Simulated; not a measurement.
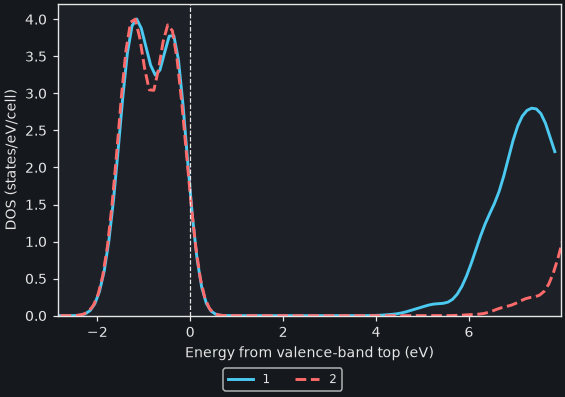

Total densities of states of CsCl-type KCl, space group Pm-3m (No. 221), 2 atoms in the cell (cubic a = 3.839 Å), by two methods on the same cell. The DOS curves are built from the levels of the k mesh with Gaussians 0.55 eV wide, which also blur the band edges; ripples of that width can come from the mesh. Each is counted from its own valence-band top.

> Which curve is which? The methods: LDA (LAPW), HSE06.

1 is LDA (LAPW); 2 is HSE06. LDA (LAPW) gives a gap of 4.36 eV and HSE06 gives a gap of 6.12 eV.

Settings. LDA (LAPW): all-electron LAPW, no spin polarisation, no spin-orbit coupling, 7×7×7 k mesh, Fermi-Dirac smearing of 0.05 eV. HSE06: built-in PAW, no spin polarisation, no spin-orbit coupling, 6×6×6 k mesh, 420 eV cutoff, Fermi-Dirac smearing of 0.05 eV.

Gaps are the smallest over all k points computed. The two runs differ in basis as well. The usual form of KCl is rocksalt. HSE06: the PAW data sets were made with another functional. LDA, GGA and most meta-GGA functionals understate gaps.

Wall times with 2 atoms in the input: LDA band structure, 5.4 s on one thread of Intel Xeon Platinum 8488C (Sapphire Rapids); HSE06 band structure, 40 s on one NVIDIA H100 GPU, with 2 threads of AMD EPYC 7R13 (Zen 3). This isn't a like-for-like benchmark. The hosts were shared with other jobs. The program was a development build.
